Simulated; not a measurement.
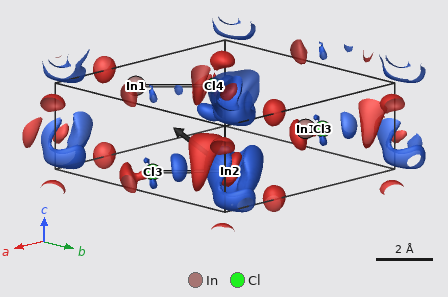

The picture shows: InCl. In2 was moved by 0.05 Å roughly along [0 −1 1] in the axes of the cell drawn (arrow, not to scale). Change of the density less the rigid motion of the neutral atom's own density: blue surfaces at +0.001 and red ones at −0.001 e/Å³, in the cell of the calculation (origin moved) seen along [111].

Space group Cmcm. The cell comes from a database of computed structures, not from a measurement.

The calculation used DFT PBE, scalar-relativistic, plane waves, PAW.

The plotted fields are those of the smooth pseudo-waves, so they aren't physical inside the PAW spheres.

Describe the electronic response.

Answer. About 0.02 e is rearranged in the cell. Outside the cores the largest gain lies at the edge of the masked core of In, and the largest loss, 0.003 e/Å³, lies 1.3 Å from an indium nucleus and 2.0 Å from a chlorine one.

How much does the computed force on the atom change?

Answer. The force on it changes by 0.09 eV/Å along the move, against it: a stiffness of about 1.9 eV/Å² for this sublattice shift.

Of two timed runs behind this (inputs of 4 atoms), the shorter needed 33 s of wall time and the longer 58 s, on one thread of Arm Neoverse V2. Launch command: `dft run input.yaml --threads 1 --pin off --max-ram 2560MiB --backend cpu --events-out ev --progress --plain --runs-dir out`. The hosts were shared, so the times are rough. The program was a development build.
